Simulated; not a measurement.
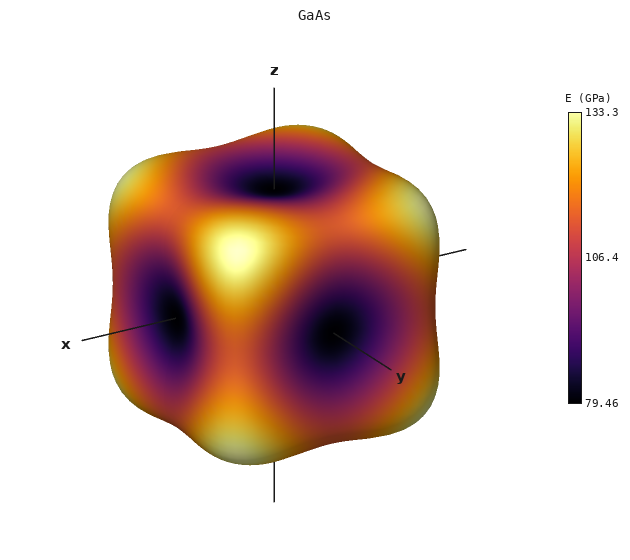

Figure. Young's modulus as a surface whose radius and colour give its value in each direction for GaAs, space group F-43m (No. 216).

Over all directions E runs from 79 to 133 GPa, a ratio of 1.68. E is 79 GPa along x, y and z alike, and 133 GPa along the body diagonal x + y + z. The Hill averages are K = 76 GPa and G = 43 GPa; K/G = 1.77.

Calculation: plane-wave DFT, no spin polarisation; elastic constants in Voigt order on the axes of the given cell. Level: PBE.

k mesh 6×6×6; occupations fixed; potentials built-in PAW; wave cutoff 420 eV; density cutoff 1680 eV; program settings xc grid level 2, xc grid task forces.

Starting cell:
```
CELL_PARAMETERS angstrom
0.00000 2.82685 2.82685
2.82685 0.00000 2.82685
2.82685 2.82685 0.00000
ATOMIC_POSITIONS crystal
As 0.75000 0.75000 0.75000
Ga 0.00000 0.00000 0.00000
```

Keep in mind: cell stressed by over 3 GPa.

The PBE elastic-constant run behind this (2 atoms in its input) took 54 s of wall time on 2 threads of Intel Xeon at 2.5 GHz (Skylake/Cascade Lake), with a peak memory of 0.4 GiB. The host was shared, so the time is rough. The program was a development build.
